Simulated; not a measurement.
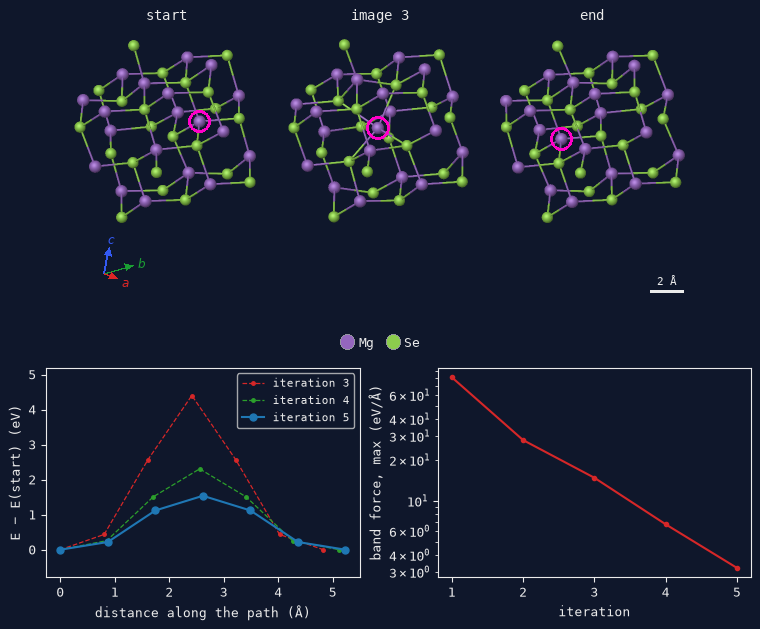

NEB run on a defect cell of composition Mg$_{7}$Se$_{8}$ (cell charge −2) with a Mg vacancy (15 atoms in the cell). Images are numbered from 0 (start) to 6 (end). The plot follows the band through its iterations. The picture is a ball-and-stick view of the atoms within 6.3 Å of the middle of the path, seen slightly off an axis. The moving atom is ringed, with any periodic copies. Bonds to atoms that aren't drawn are left out.

All numbers below come from DFT PBE, scalar-relativistic, plane waves, PAW. Set-up: plane-wave cutoff 420 eV; k-point mesh 4 × 4 × 4; Gaussian smearing 0.05 eV; 5 movable images; climbing image; force threshold 0.05 eV/Å; iteration limit 60.

**Did the band converge, and can the barrier be trusted?**

The result isn't final. The run hit its time limit after 5 iterations, unconverged. The largest component of the band force went from 81 to 3.2 eV/Å. The barrier read from it is provisional: over the last two iterations the highest image moved from 4.40 eV to 1.54 eV. The first iteration put the highest image at 25.83 eV. The two ends have the same energy, and the highest point, image 3, lies 1.54 eV above the start.

Limits of the set-up: the periodic images lie only 8.5 Å apart, so the values are limited by the cell's size; the cell is charged, on a uniform background, and energies carry no finite-size correction.

Run time: the PBE path search behind this (15 atoms in its input) was stopped at its time limit after 39 min of wall time on 4 threads of Arm Neoverse V1, with a peak memory of 6.1 GiB. Launch command: `dft run input.yaml --threads 4 --pin off --max-ram 9216MiB --backend cpu --events-out ev --progress --plain --runs-dir out`. The host was shared, so the time is rough. The program was a development build.
